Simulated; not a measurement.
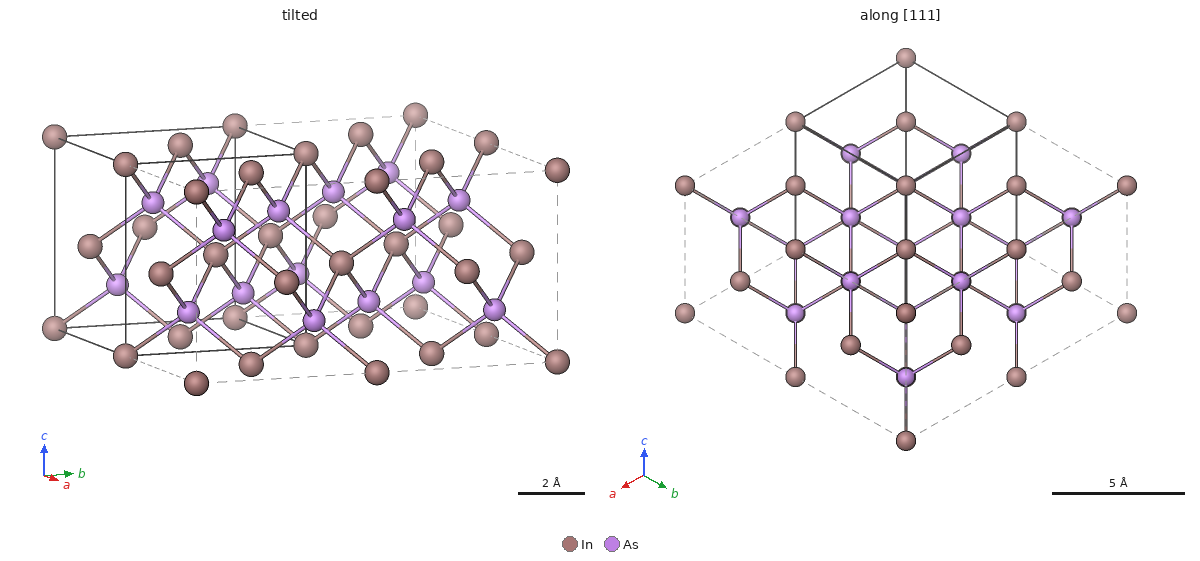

This ball-and-stick model is shown slightly off an axis and along [111]. The picture spans 2×2×1 cells, one conventional unit cell being drawn with solid lines.

Summary of the structure:

- Composition: InAs.
- It is face-centred cubic, space group F-43m (No. 216).
- Its structure type: zinc blende (sphalerite type).
- In the cell are 4 In, 4 As, which makes 4 formula units.
- Each In atom has four As in a tetrahedral arrangement at about 2.6 Å around it. Each As atom has four In in a tetrahedral arrangement at about 2.6 Å around it.
- The bonds build a three-dimensional framework.

The initial geometry was a structure as deposited in the Crystallography Open Database. It was relaxed with the program, DFT PBEsol, scalar-relativistic, plane waves, PAW under a constraint or pressure on the cell, so some stress remains.

At this level of theory the cell isn't at rest (compressed, at 5 GPa), so its distances can differ from those at equilibrium, the more so the softer the solid.

The PBEsol cell relaxation behind this (2 atoms in its input) took 44 s on one thread of AMD EPYC 7R43 (Zen 3), with a peak memory of 0.46 GiB. The host was shared with other jobs. The program was a development build.
